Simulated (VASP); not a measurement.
```yaml
crystal:
  lattice:
    - [4.62000, 0.00000, 0.00000]
    - [0.00000, 4.62000, 0.00000]
    - [0.00000, 0.00000, 4.62000]
  atoms:
    - { symbol: Hf, position: [0.50000, 0.00000, 0.00000] }
    - { symbol: Hf, position: [0.00000, 0.50000, 0.00000] }
    - { symbol: Hf, position: [0.00000, 0.00000, 0.50000] }
    - { symbol: Hf, position: [0.50000, 0.50000, 0.50000] }
    - { symbol: B, position: [0.00000, 0.00000, 0.00000] }
    - { symbol: B, position: [0.50000, 0.50000, 0.00000] }
    - { symbol: B, position: [0.50000, 0.00000, 0.50000] }
    - { symbol: B, position: [0.00000, 0.50000, 0.50000] }
```

Space group Fm-3m; computed pressure about 34 GPa in this cell.

Computed with Kohn-Sham DFT of a periodic cell, revPBE, VASP PAW PBE potentials, recommended (VASP).

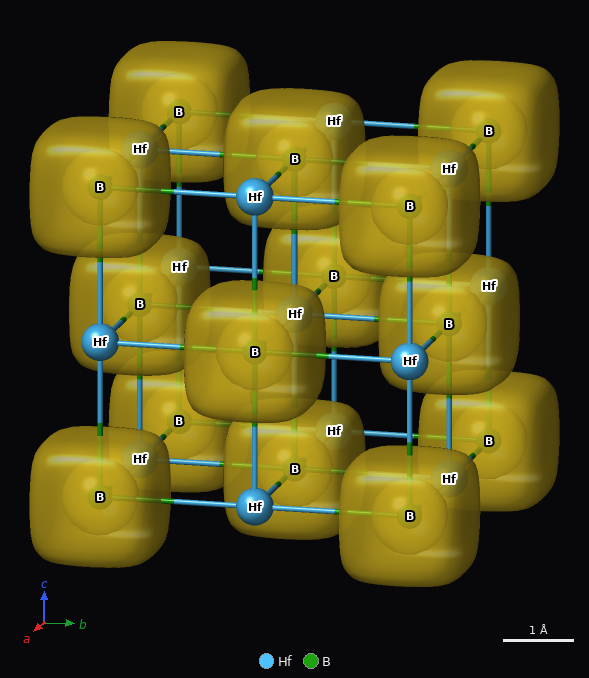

HfB. Isosurface of the ELF at 0.6 (yellow), seen slightly off an axis. Core shells and regions of very low density are left out. Sticks mark near contacts.

In a PAW calculation such maps are meaningful between the atoms, not at the nuclei.

Describe the localisation domains.

The ELF exceeds this value in four regions wrapped around B (the valence shell of each), counted in one cell of 8 atoms. Regions shared between cells count once.

Values along some short contacts:
Hf–B (2.31 Å): the ELF peaks at about 0.70 in the valence shell of B, 0.8 Å from its nucleus, and is about 0.30 at the midpoint.

The revPBE single point behind this (2 atoms in its input) took 3.7 s of wall time on one MPI rank of Intel Xeon Platinum 8488C (Sapphire Rapids). The command was `mpirun -np 1 vasp_std > vasp.out`. The host was shared with other jobs.
